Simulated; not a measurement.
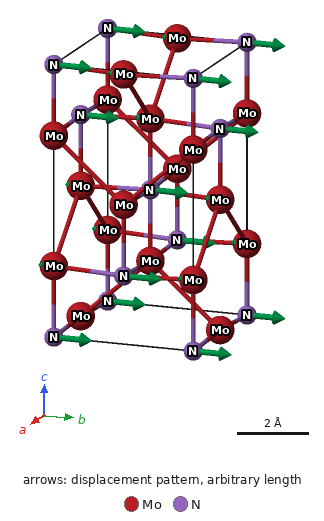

One vibrational mode of solid Mo₂N at the zone centre. The green arrows give the relative displacements of the atoms. Style: ball-and-stick. Shown: the conventional cell (2 times the calculation's cell), slightly off an axis. Lengths and directions refer to the drawn axes.

Method: DFT PBE, scalar-relativistic, plane waves, PAW. Set-up: plane-wave cutoff 420 eV; k-point mesh 12 × 12 × 12; occupations fermi dirac; smearing width 0.15 eV; no spin polarisation.

The frequencies depend somewhat on the k-mesh and the smearing.

**What mode is this, and where does it lie in the spectrum?**

This is the E_u mode (doubly degenerate; one member of the set is drawn) at 11.2 THz, optical level 7 of 10, counted from below (1 lower level is imaginary, so the structure is unstable), infrared-active by symmetry. All motion is along b; it stretches the Mo–N bonds (2.13 Å); the kinetic energy is shared as N 85 %, Mo 15 %. In this calculation the crystal has no gap, so free carriers would screen its infrared response.

Timing: the PBE phonon run behind this took 17 min of wall time on one thread of Intel Xeon Platinum 8488C (Sapphire Rapids), with a peak memory of 2.1 GiB. Command: `dft run input.yaml --threads 1 --pin off --max-ram 2560MiB --backend cpu --events-out ev --progress --plain --runs-dir out`. The host was shared, and the program was a development build.
